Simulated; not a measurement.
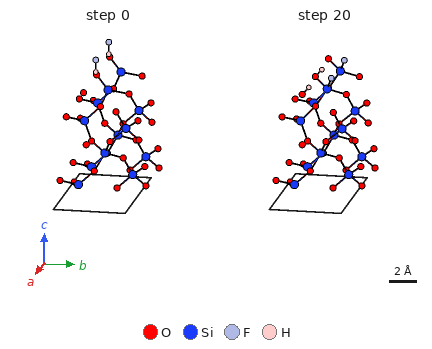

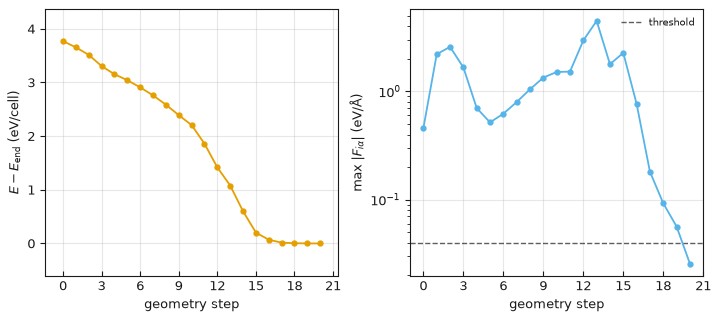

First and last geometry of a constrained relaxation of a slab of composition Si6HO12F (cut from the P3_221 phase), with the history of the run. A ball-and-stick model of the 2 × 1 repeat of the cell, outlined in the plane, without the vacuum (origin shifted), seen slightly off an axis.

Case: 1 HF a cell, inverted, over a bridge O-Si site. The slab is the (1 0 0) face of SiO2 with HF on it. 9 atoms are held fixed.

These are results of an electronic-structure code, DFT PBE+D3(BJ), scalar-relativistic, plane waves, PAW, not measurements.

The input:
```yaml
crystal:
  lattice:
    - [4.9152816296, 0.0, 0.0]
    - [0.0, 5.4220874143, 0.0]
    - [0.0, 0.0, 26.856951909]
  atoms:
    - { symbol: O, position: [0.7268435887, 0.779771652, 0.2978744582] }
    - { symbol: O, position: [0.931090104, 0.220228348, 0.3194561614] }
    - { symbol: Si, position: [0.2330595199, 0.3333333333, 0.3283273532] }
    - { symbol: Si, position: [0.7330595199, 0.0, 0.3390674458] }
    - { symbol: O, position: [0.431090104, 0.1131049854, 0.3479386376] }
    - { symbol: O, position: [0.2268435887, 0.5535616813, 0.3695203408] }
    - { symbol: O, position: [0.8420663073, 0.8868950146, 0.3913644283] }
    - { symbol: Si, position: [0.0338809602, 0.6666666667, 0.4129461313] }
    - { symbol: O, position: [0.8420663073, 0.4464383187, 0.4345278344] }
    - { symbol: O, position: [0.2297436826, 0.7728703875, 0.45667826] }
    - { symbol: O, position: [0.433986764, 0.2133528135, 0.4766537014] }
    - { symbol: Si, position: [0.7357008884, 0.3264992191, 0.4863363413] }
    - { symbol: Si, position: [0.236408118, -0.0036165836, 0.497592218] }
    - { symbol: O, position: [0.9351925406, 0.1092187522, 0.5055088583] }
    - { symbol: O, position: [0.7115868539, 0.545843048, 0.5281819067] }
    - { symbol: O, position: [0.3462162775, 0.8785310264, 0.5496341848] }
    - { symbol: Si, position: [0.4484226511, 0.6031593992, 0.5635623598] }
    - { symbol: O, position: [0.3070007285, 0.4178739687, 0.5973592657] }
    - { symbol: F, position: [0.8777116898, 0.510516684, 0.6703422314] }
    - { symbol: H, position: [0.8777116898, 0.510516684, 0.6357106022] }
basis:
  ecutwfc: 420
kpoints:
  mp_grid: { grid: [3, 3, 1] }
hamiltonian:
  xc: pbe
  dispersion: d3bj
scf:
  occupations: { method: gaussian, width: 0.05 }
output:
  forces: true
  eigenvalues: true
  write_density: true
  write_potential: true
  elf: true
  volumetric_format: npy
relax:
  adjacent_minimum: "off"
  f_tol: 0.04
  max_steps: 100
  constraints: [{ sites: [0, 1, 2, 3, 4, 5, 6, 7, 8] }]
efield:
  axis: 3
  dipole_correction: true
  ramp_width: 0.04
```

Command:
```bash
dft run input.yaml --threads 2 --pin off --max-ram 5120MiB --backend cpu --events-out ev --progress --plain --runs-dir out
```

Read the history and describe the run.

Answer. It converged. After 20 geometry steps the energy has fallen by 3.771 eV per cell of the calculation. Largest force component left free by the constraints: 0.46 eV/Å at the start, 0.026 eV/Å at the end. F19 moves most: 2.17 Å at 45° to the normal (−c side). By element the largest moves are F 2.17 Å, H 1.51 Å, Si 0.50 Å, O 0.24 Å. The cell stays as it was. Some distances before and after: Si17–F19 3.596 → 1.601 Å, F19–H20 0.930 → 2.410 Å, O18–H20 2.401 → 0.971 Å, Si17–O18 1.522 → 1.624 Å. New near contacts form: O18–H20 (2.40 → 0.97 Å), Si17–F19 (3.60 → 1.60 Å). Near contacts open: F19–H20 (0.93 → 2.41 Å). Among the angles between lasting bonds that change: Si12–O15–Si17 126.4° → 143.9°, O16–Si17–O18 127.2° → 111.4°, O15–Si17–O18 125.6° → 109.9°.

```tsv
step	E − E(0), meV/atom	largest force component, eV/Å
0	0.00	0.4587
1	-5.84	2.2055
2	-12.78	2.5803
3	-23.27	1.6661
4	-30.85	0.7021
5	-36.41	0.5178
6	-43.09	0.6222
7	-50.56	0.7980
8	-59.22	1.0459
9	-69.00	1.3426
10	-78.21	1.5114
11	-95.59	1.5243
12	-117.69	2.9550
13	-134.56	4.4814
14	-158.58	1.7861
15	-178.41	2.2691
16	-185.08	0.7666
17	-187.78	0.1811
18	-188.32	0.0926
19	-188.52	0.0565
20	-188.55	0.0256
```

Limits of the set-up: the periodic images lie only 4.9 Å apart, so the values are limited by the cell's size.

The PBE+D3(BJ) relaxation behind this (20 atoms in its input) took 6.1 min (wall time) on 2 threads of Arm Neoverse V2, with a peak memory of 1 GiB. The host was shared with other jobs. The program was a development build.
